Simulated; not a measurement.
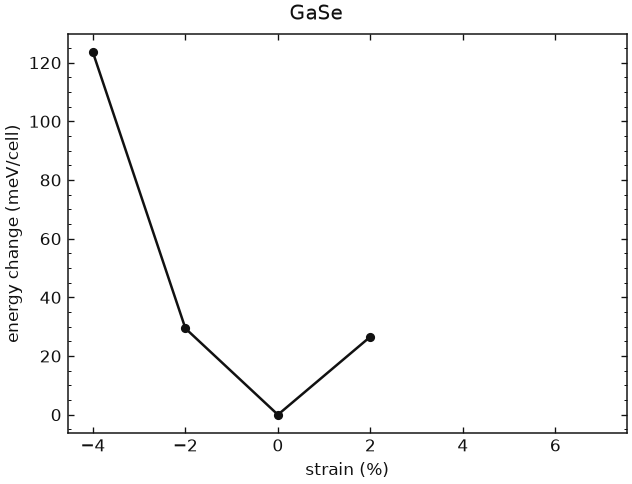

Plotted: energy change against strain for GaSe (a slab or sheet, periodic in two directions).

The given structure:
```
CELL_PARAMETERS angstrom
3.77030 0.00000 0.00000
-1.88520 3.26520 0.00000
0.00000 0.00000 35.59030
ATOMIC_POSITIONS crystal
Se 0.33333 0.66667 0.43246
Ga 0.66667 0.33333 0.46566
Ga 0.66667 0.33333 0.53437
Se 0.33333 0.66667 0.56757
```

How it was computed, with an electronic-structure code: a free-standing sheet under strain in its plane, atoms relaxed at each strain, energy counts from the given unstrained cell, the sheet is isolated along c, plane waves with PAW datasets, Γ-centred k mesh. Level: PBE with D3(BJ), no spin polarisation.

- wave cutoff: 420 eV
- k mesh: 9×9×1
- occupations: Gaussian
- smearing width: 0.02 eV
- boundary: isolated
- strain kind: biaxial

The points at strain 4 % and 7 % are left out of the plot. What values does the calculation give there?

```csv
strain (%),energy change (meV/cell)
4,101
7,288
```

Caveats: odd k mesh can miss points on the zone edge; structure snapped to symmetry.

Wall-clock times with 4 atoms in the input: PBE+D3(BJ) relaxation (5 runs), 43 to 59 s each on 2 threads (processor not recorded); PBE+D3(BJ) cell relaxation, 2.5 min on 2 threads of Intel Xeon at 2.5 GHz (Skylake/Cascade Lake). The times give a sense of scale, and aren't a controlled comparison. Some hosts were shared, and the program was a development build.
